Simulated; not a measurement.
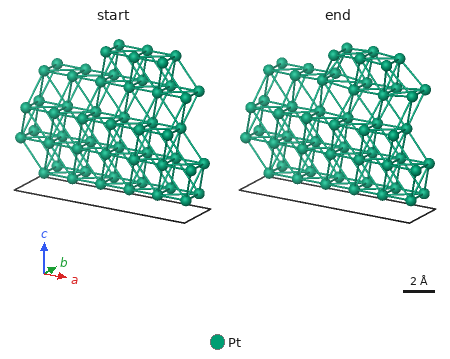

The structure of a slab of composition Pt (cut from the Fm-3m phase) before (left) and after (right) a constrained relaxation, at one scale.

Style: ball-and-stick. Shown: the 1 × 2 repeat of the cell, outlined in the plane, without the vacuum (origin shifted), slightly off an axis.

Case: stripe over 3 of 6 cells, two steps. 12 atoms are held fixed.

All numbers below come from an electronic-structure code, DFT PBE, scalar-relativistic, plane waves, PAW. Set-up: plane-wave cutoff 420 eV; k-point mesh 2 × 12 × 1; occupations gaussian; smearing width 0.1 eV; no spin polarisation; dipole correction; atoms relaxed in a fixed cell; force threshold 0.02 eV/Å; at most 45 steps.

What changed between the two?

A Pt atom moves most: 0.30 Å at 43° to the normal (−c side). The lattice vectors keep their values. Near-neighbour distances that change, for instance: Pt–Pt 2.807 → 3.008 Å, Pt–Pt 2.807 → 2.647 Å, Pt–Pt 2.807 → 2.673 Å, Pt–Pt 2.807 → 2.934 Å. The energy falls by 0.482 eV per cell of the calculation in 5 geometry steps. Largest force component left free by the constraints: 0.75 eV/Å at the start, 0.0096 eV/Å at the end. The run took 14 min on 4 threads of Arm Neoverse V1, with other jobs on the host, peak memory 5.3 GiB.
